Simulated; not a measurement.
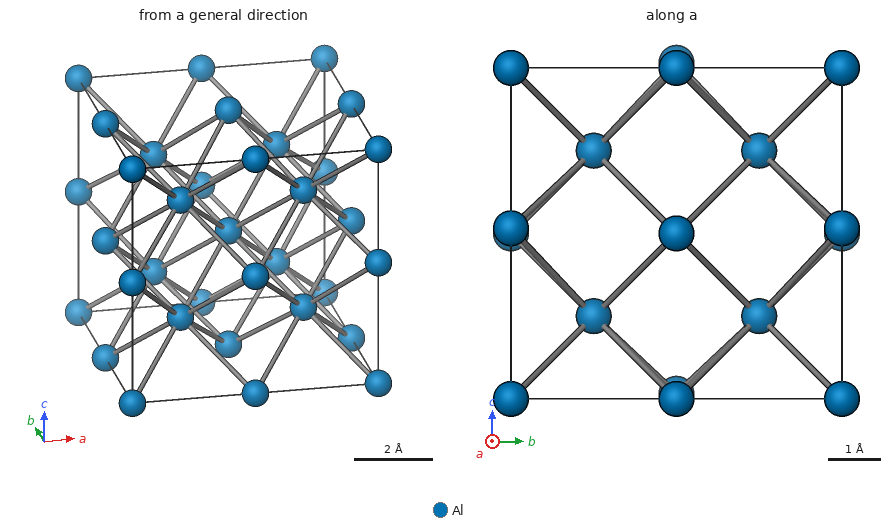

Shown here is a ball-and-stick view of the crystal, taken from a general direction and along the a axis. The parallelepiped is the conventional unit cell.

### What is the number of atoms per cell?

16 (aluminium), counting shared atoms by their share.

### Give the crystal system and centring.

Body-centred tetragonal.

### What is the Hermann-Mauguin symbol of the space group?

I4mm (No. 107), with Al on 2a, Al on 8c, Al on 4b and Al on 2a.

### How many neighbours does Al have, and of what kind?

Eight Al in a cubic arrangement at about 2.7 to 2.9 Å.

### Describe the connectivity.

The bonds build a three-dimensional framework.

Starting structure: a structure listed in the Materials Project. The cell was then strained or its atoms displaced on purpose. It was the input of a calculation with the program.

Run time: the PBE single point behind this (8 atoms in its input) needed 45 s on one thread of Intel Xeon Platinum 8259CL (Skylake/Cascade Lake), with a peak memory of 0.84 GiB. The host was shared, so the time is rough. The program was a development build.
